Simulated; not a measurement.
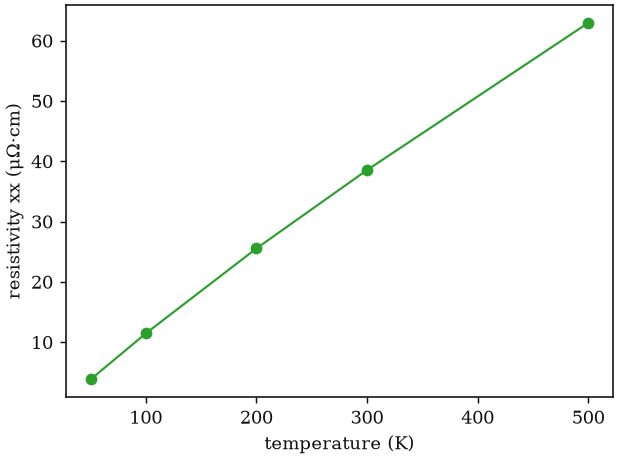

The plot gives the computed resistivity xx against temperature.

Computed with an electronic-structure code: plane-wave density functional theory, PAW datasets, Methfessel-Paxton smearing 0.2 eV: resistivity and Hall coefficient from the Boltzmann equation with scattering by harmonic phonons alone, displaced supercell. Level: PBEsol, no spin polarisation.

Question: For which of these solids was it computed?
A. Hf₂Au, I4/mmm (No. 139), 19.8 Å³/atom
B. BaSn₂, P-3m1 (No. 164), 34.3 Å³/atom
C. Sb₂Au, Fm-3m (No. 225), 25.9 Å³/atom

Answer: B, BaSn₂: resistivity xx from 3.8 μΩ·cm to 62.9 μΩ·cm. The others give: Hf₂Au, resistivity xx from 2.9 μΩ·cm to 41.3 μΩ·cm; Sb₂Au, resistivity xx from 1.6 μΩ·cm to 22.8 μΩ·cm.

For BaSn₂, limits of the calculation: no spin-orbit coupling, which matters for these elements; not converged in the fine mesh; small supercell, couplings not converged in it.

For Hf₂Au, limits of the calculation: no spin-orbit coupling, which matters for these elements; not converged in the fine mesh; small supercell, couplings not converged in it.

For Sb₂Au, limits of the calculation: no spin-orbit coupling, which matters for these elements; not converged in the fine mesh; small supercell, couplings not converged in it.

Cost: 3 timed runs behind this (PBEsol phonon) took 3.2 to 34 min of wall time each, on 8 threads of Arm Neoverse V1 or Arm Neoverse V2. Launch command: `dft run input.yaml --threads 8 --pin off --max-ram 15360MiB --backend cpu --events-out ev --progress --plain --runs-dir out`. The hosts were shared with other jobs. The program was a development build.
